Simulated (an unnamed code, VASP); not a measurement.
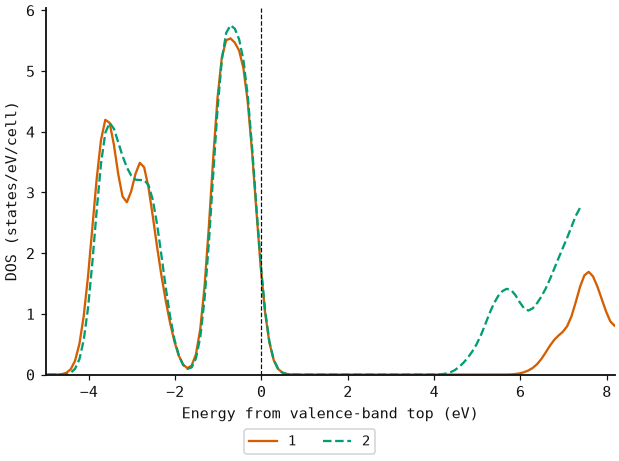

Total densities of states of cubic antiperovskite-type Li3OCl, space group Pm-3m (No. 221), 5 atoms in the cell (cubic a = 3.908 Å), by two methods on the same cell. The DOS curves are built from the levels of the k mesh with Gaussians 0.55 eV wide, which also blur the band edges; ripples of that width can come from the mesh. Each is counted from its own valence-band top.

### Which curve is which? The methods: LDA (VASP), HSE06 (unnamed code).

1 is HSE06 (unnamed code); 2 is LDA (VASP). HSE06 (unnamed code) gives a gap of 6.28 eV and LDA (VASP) gives a gap of 4.59 eV.

Settings. HSE06 (unnamed code): unnamed-code PAW, no spin polarisation, no spin-orbit coupling, 6×6×6 k mesh, 420 eV cutoff, Fermi-Dirac smearing of 0.05 eV (unnamed code). LDA (VASP): VASP PAW LDA potentials, release 64 (Cl, O, Li_sv), no spin polarisation, no spin-orbit coupling, 8×8×8 k mesh, 520 eV cutoff, Gaussian smearing of 0.02 eV (VASP 6.6.1).

Gaps are the smallest over all k points computed. The two runs differ in program as well. The cell comes from a database of computed structures, and whether it is the stable form of this composition wasn't checked. HSE06 (unnamed code): the PAW data sets were made with another functional. LDA, GGA and most meta-GGA functionals understate gaps.

How long it took:

|  | VASP | unnamed code |
| --- | --- | --- |
| wall time | not given | 46 s |
| run on | 2 cores (one MPI rank each) | 2 threads |
| processor | Intel Xeon Platinum 8259CL (Skylake/Cascade Lake) | AMD EPYC 7R13 (Zen 3) |
| GPUs | none | 1 NVIDIA H100 GPU |
| launch command | `mpirun -np 2 vasp_std > vasp.out` | not recorded |

Each run was timed once on a host shared with other jobs, which can slow it. A time includes anything else that the run computed. The unnamed code was a development build.
